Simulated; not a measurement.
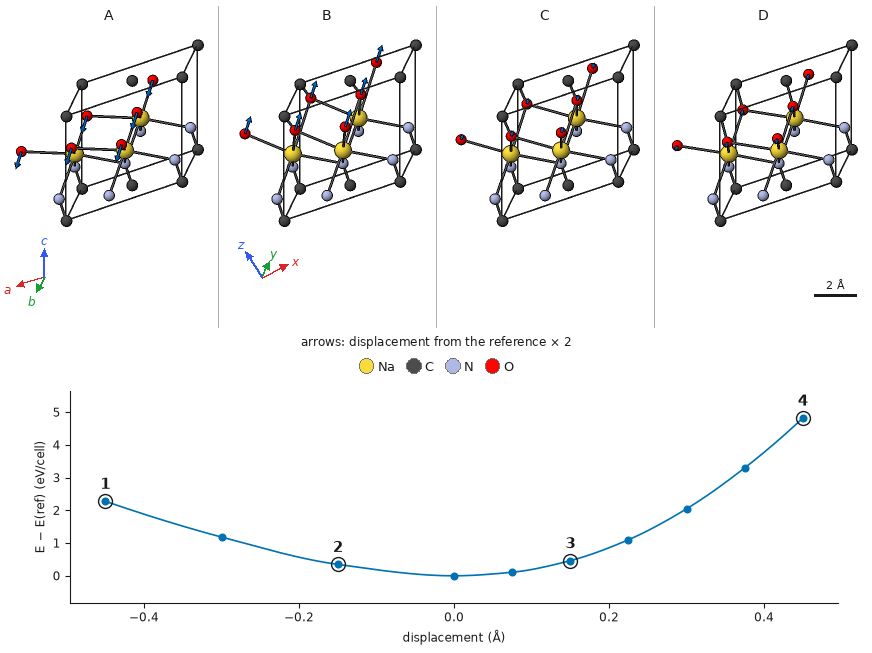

Energy scan for a crystal of NaCNO (Cm), in which the O atom (one in each cell of 4 atoms) is moved along Cartesian [1 1 1], all else fixed. The frames are shuffled; the numbered points of the plot belong to them. Style: ball-and-stick. Shown: the conventional cell (2 times the calculation's cell), from a free direction. Blue arrows: displacements from the reference. Lengths and directions refer to the drawn axes.

All numbers below come from an electronic-structure code, DFT PBE+D3(BJ), scalar-relativistic, plane waves, PAW. Set-up: plane-wave cutoff 420 eV; k-point mesh 8 × 8 × 6; occupations gaussian; smearing width 0.05 eV; no spin polarisation. Energies (free energies at the smearing named) are counted from the relaxed crystal.

> Match the frames to the points.

Point 1 is frame A (the displacement −0.45 Å, 2.28 eV/cell); 2 is frame D (the displacement −0.15 Å, 0.35 eV/cell); 3 is frame C (the displacement 0.15 Å, 0.46 eV/cell); 4 is frame B (the displacement 0.45 Å, 4.82 eV/cell). The lowest computed point lies at the displacement 0.00 Å (0.00 eV/cell). At the ends of the scan the energy is 2.28 eV/cell (−0.45 Å) and 4.82 eV/cell (0.45 Å). A fit over the points gives a curvature at zero of about 36 eV/Å². The well is lopsided: at ±0.450 Å the energy is 2.1 times higher on the positive side. At the highest point the shortest interatomic distance is 0.97 Å, against 1.19 Å in the reference. The distortion takes the space group from Cm to P1.

Cost: 10 of the runs behind this (PBE+D3(BJ) single point; inputs of 4 atoms) took 13 to 19 s of wall time each (median 14 s), on one thread of Arm Neoverse V2. Launch command: `dft run input.yaml --threads 1 --pin off --max-ram 2560MiB --backend cpu --events-out ev --progress --plain --runs-dir out`. The hosts were shared with other jobs. The program was a development build.
